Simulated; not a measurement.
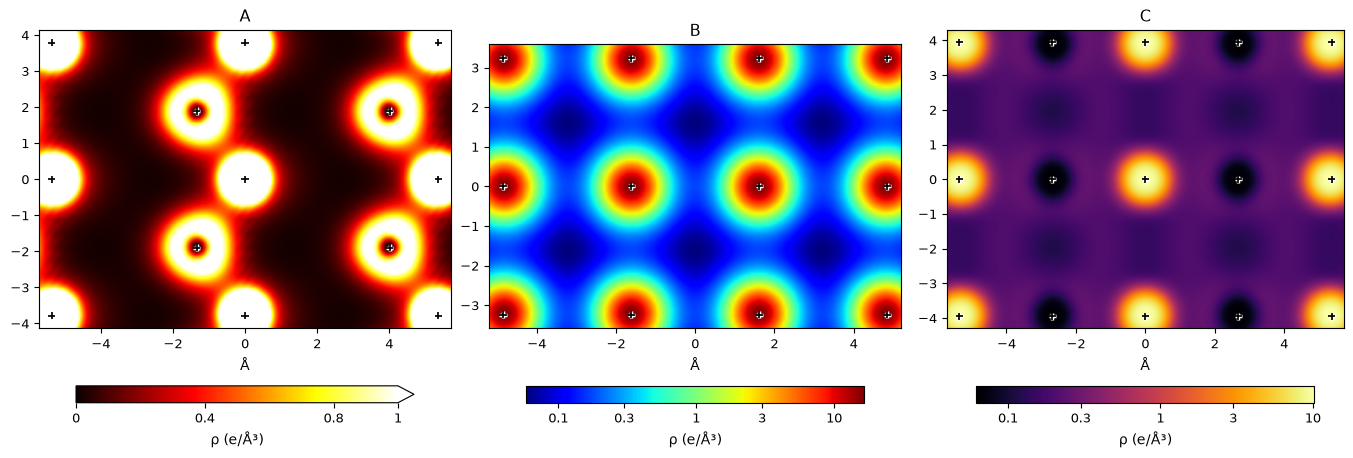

The valence charge density (pseudo) of 3 systems, each on a plane through atoms (crosses mark nuclei in the plane).

Theory: DFT PBEsol, scalar-relativistic, plane waves, PAW.

System 1: ZnS, the (110) plane of the conventional cell. Space group F-43m.

```cif
data_structure
_symmetry_space_group_name_H-M 'P 1'
_symmetry_Int_Tables_number 1
_cell_length_a 5.3565
_cell_length_b 5.3565
_cell_length_c 5.3565
_cell_angle_alpha 90.000
_cell_angle_beta 90.000
_cell_angle_gamma 90.000
_cell_volume 153.69
loop_
_atom_site_label
_atom_site_type_symbol
_atom_site_fract_x
_atom_site_fract_y
_atom_site_fract_z
_atom_site_occupancy
Zn1 Zn 0.50000 0.50000 0.00000 1
Zn2 Zn 0.00000 0.50000 0.50000 1
Zn3 Zn 0.00000 0.00000 0.00000 1
Zn4 Zn 0.50000 0.00000 0.50000 1
S1 S 0.75000 0.75000 0.25000 1
S2 S 0.25000 0.75000 0.75000 1
S3 S 0.25000 0.25000 0.25000 1
S4 S 0.75000 0.25000 0.75000 1
```

System 2: TiAl3, the (010) plane of the standardised cell. Space group P2/m; a cell that goes back to a database of computed crystals (as listed there, or changed since), not necessarily the ambient phase; computed without spin polarisation.

System 3: Sn, the (001) plane of the conventional cell. Space group I4/mmm.

```
Sn
1.0
     3.23465    0.00000    0.00000
     0.00000    3.23465    0.00000
     0.00000    0.00000    5.06776
Sn
2
Direct
  0.00000 0.00000 0.00000
  0.50000 0.50000 0.50000
```

Match each panel to its system.

Panel A is system 1, ZnS: the plane holds Zn and S. Zn–S (2.32 Å): ρ is about 0.53 e/Å³ halfway. Panel B is system 3, Sn: the plane holds Sn. Sn–Sn (3.23 Å): the density is about 0.17 e/Å³ at the midpoint. Panel C is system 2, TiAl3: the plane holds Ti and Al. Ti–Al (2.68 Å): ρ is about 0.25 e/Å³ halfway.

Wall-clock times: PBEsol cell relaxation (2 runs), 8.5 to 20 s each on 1 to 2 threads; PBEsol single point (4 atoms), 44 s on one thread. They ran on Arm Neoverse V1 or Intel Xeon Platinum 8259CL (Skylake/Cascade Lake). Launch command of the longest: `dft run input.yaml --threads 1 --pin off --max-ram 2560MiB --backend cpu --events-out ev --progress --plain --runs-dir out`. This isn't a like-for-like benchmark. The hosts were shared, and the program was a development build.
